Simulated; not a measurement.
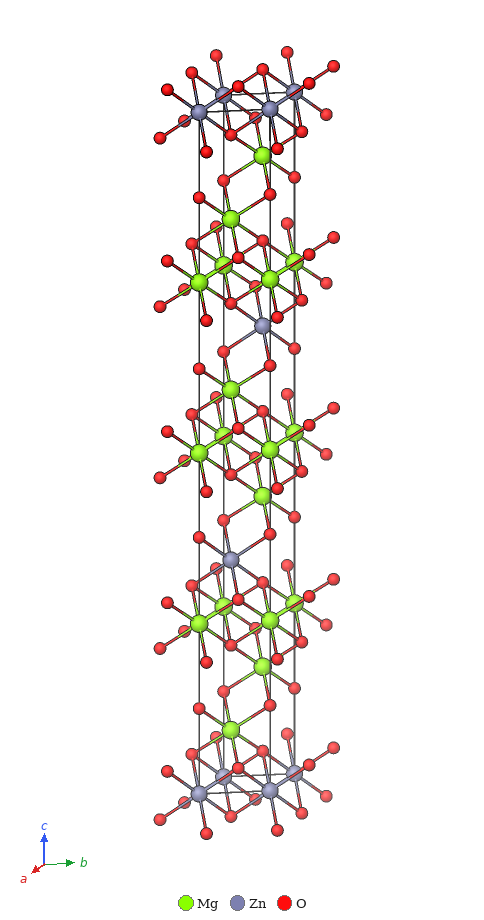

Structure drawing (ball-and-stick), viewed slightly off an axis. The outline marks the conventional unit cell. Some atoms of the next cells are drawn as well.

Mg3ZnO4, space group R-3m (No. 166), a = 2.986 Å, b = 2.986 Å, c = 29.206 Å, α = 90.00°, β = 90.00°, γ = 120.00°. Source of the structure: a structure listed in the Materials Project. Earlier steps of the study, as a rule a relaxation of our own, may have changed the cell and positions, so they can lie some per cent off the listed ones. It was run through an electronic-structure code as a DFT input.

This one geometry was computed with an electronic-structure code (DFT, plane waves, PAW) at four levels of theory: HSE06, PBE, r2SCAN and PBE0. It was relaxed beforehand with r2SCAN.

Which level gives the highest pressure at this volume, and what does that say about its equilibrium volume?

Highest: PBE (6.2 GPa), which points to the largest equilibrium volume. Lowest, with the smallest volume: HSE06 (-0.1 GPa), r2SCAN (0.0 GPa) and PBE0 (0.0 GPa). Levels within 0.5 GPa of each other can't be told apart.

How does the band gap change with the level of theory?

PBE: a gap of 3.39 eV, indirect; r2SCAN: a gap of 4.12 eV, indirect; HSE06: a gap of 5.19 eV, indirect; PBE0: a gap of 5.93 eV, indirect.

Collect the results in a table.

| level | cutoff (eV) | k-mesh of the run's cell | gap (eV) | pressure (GPa) |
| --- | --- | --- | --- | --- |
| HSE06 | 420 | 6×6×6 | 5.19 | -0.1 |
| PBE | 420 | 10×10×10 | 3.39 | 6.2 |
| r2SCAN | 500 | 10×10×10 | 4.12 | 0.0 |
| PBE0 | 420 | 6×6×6 | 5.93 | 0.0 |

Gaps are taken on the k-mesh, the band path or extra points of each run.

Wall times with 8 atoms in the input: PBE band structure, 15 s; r2SCAN single point, 27 s; PBE0 single point, 8.3 min; HSE06 single point, 8.7 min. They ran on 4 threads of AMD EPYC (Zen 3). Launch command: `dft run input.yaml --threads 4 --pin off --max-ram 6451MiB --backend cpu --events-out ev --progress --plain --runs-dir out`. This isn't a like-for-like benchmark. The hosts were shared with other jobs. The program was a development build.
